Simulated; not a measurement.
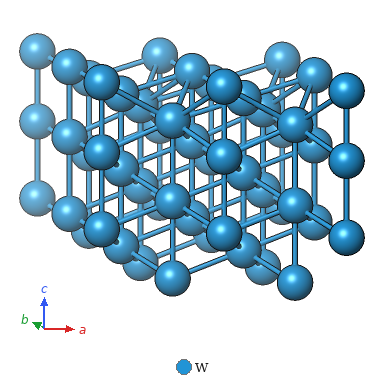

System: F on a slab of content W. The picture shows the clean slab (repeated in the plane, vacuum cut away).

Starting cell:
```
CELL_PARAMETERS angstrom
4.46090 0.00000 0.00000
-2.23050 3.86330 0.00000
0.00000 0.00000 24.28470
ATOMIC_POSITIONS crystal
W 0.66667 0.33333 0.35001
W 0.33333 0.66667 0.38751
W 0.00000 0.00000 0.42501
W 0.66667 0.33333 0.46250
W 0.33333 0.66667 0.50044
W 0.00000 0.00000 0.53720
W 0.66667 0.33333 0.58009
W 0.33333 0.66667 0.60956
W 0.00000 0.00000 0.63921
```

Input of one of the runs behind the figure:
```
crystal:
  lattice:
    - [4.4609390841, 0.0, 0.0]
    - [-2.2304695421, 3.8632865716, 0.0]
    - [0.0, 0.0, 26.2846830198]
  atoms:
    - { symbol: W, position: [0.6666666667, 0.3333333333, 0.3233822525] }
    - { symbol: W, position: [0.3333333333, 0.6666666667, 0.3580254466] }
    - { symbol: W, position: [0.0, 0.0, 0.3926686408] }
    - { symbol: W, position: [0.6666666667, 0.3333333333, 0.4273118349] }
    - { symbol: W, position: [0.3333333333, 0.6666666667, 0.4623651615] }
    - { symbol: W, position: [0.0, 0.0, 0.4963215984] }
    - { symbol: W, position: [0.6666666667, 0.3333333333, 0.5359524032] }
    - { symbol: W, position: [0.3333333333, 0.6666666667, 0.5631815474] }
    - { symbol: W, position: [0.0, 0.0, 0.5905731136] }
    - { symbol: F, position: [0.1666666667, 0.3333333333, 0.6582931618] }
basis:
  ecutwfc: 420
kpoints:
  mp_grid: { grid: [9, 9, 1] }
hamiltonian:
  xc: pbesol
scf:
  occupations: { method: gaussian, width: 0.1 }
output:
  forces: true
  eigenvalues: true
  write_density: true
  write_potential: true
  elf: true
  volumetric_format: npy
relax:
  adjacent_minimum: "off"
  f_tol: 0.03
  max_steps: 70
  constraints: [{ sites: [0, 1, 2, 3] }]
efield:
  axis: 3
  dipole_correction: true
  ramp_width: 0.04
```

Launched with:
```bash
dft run input.yaml --threads 2 --pin off --max-ram 5120MiB --backend cpu --events-out ev --progress --plain --runs-dir out
```

Computed with an electronic-structure code: adsorption at several starting sites on a slab cut from the named crystal, one adsorbate a surface cell, the lower planes held, the adsorption energy counts from the clean slab and the free, spin-polarised adsorbate, negative where bound, plane waves with PAW datasets, Γ-centred k mesh. Level: PBEsol, no spin polarisation.

| setting | value |
| --- | --- |
| crystal formula | W |
| crystal space group number | 229 |
| Miller index h | 1 |
| Miller index k | 1 |
| Miller index l | 1 |
| top plane | W |
| bottom plane | W |
| planes | 9 |
| surface cell | (1, 1) |
| slab thickness as cut | 7.28 Å |
| vacuum | 17 Å |
| surface area | 17.23 Å² |
| wave cutoff | 420 eV |
| k mesh | 9×9×1 |
| occupations | Gaussian |
| smearing width | 0.1 eV |
| boundary | dipole corrected |
| adsorbate | F |

Sites are named by a rule of distances and placed in fractions of the cell vectors a and b; the slab's top layers relax too; key: 1 = top site at (0.00, 0.00); 2 = bridge site at (0.17, 0.33); 3 = top site at (0.33, 0.67).

Predict the adsorption energy of each starting site.

The adsorbate slid sideways from no. 2 (by 1.3 Å). Among these starts the lowest are no. 1 and no. 2, which are equal within what the calculation resolves; no. 3 is 0.873 eV higher.

```tsv
starting site	adsorption energy (eV)	height over highest slab atom (Å)	lateral move (Å)	dipole change (e Å)
no. 1	-5.911	1.848	0.00	-0.190
no. 2	-5.910	1.848	1.28	-0.190
no. 3	-5.038	1.297	0.00	-0.026
```

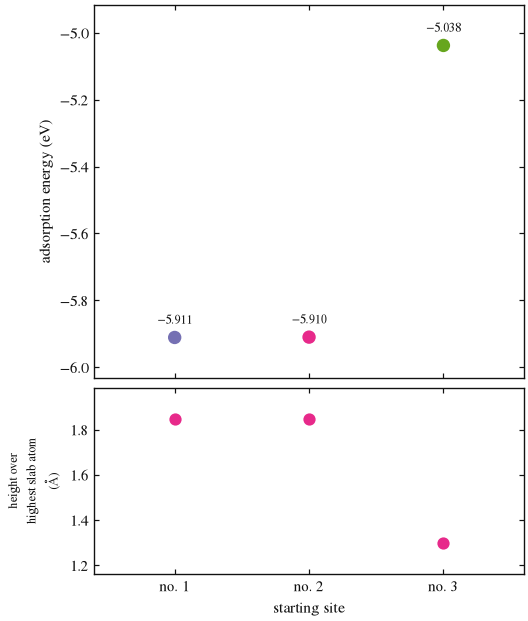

Caveats: no spin polarisation, a magnetic state may lie lower; xc potential rough in thin density.

Run times: 4 timed runs behind this (PBEsol relaxation; inputs of 9 to 10 atoms) took 1.8 to 7.1 min of wall time each, on 2 threads of Intel Xeon Platinum 8488C (Sapphire Rapids). The hosts were shared with other jobs. The program was a development build.
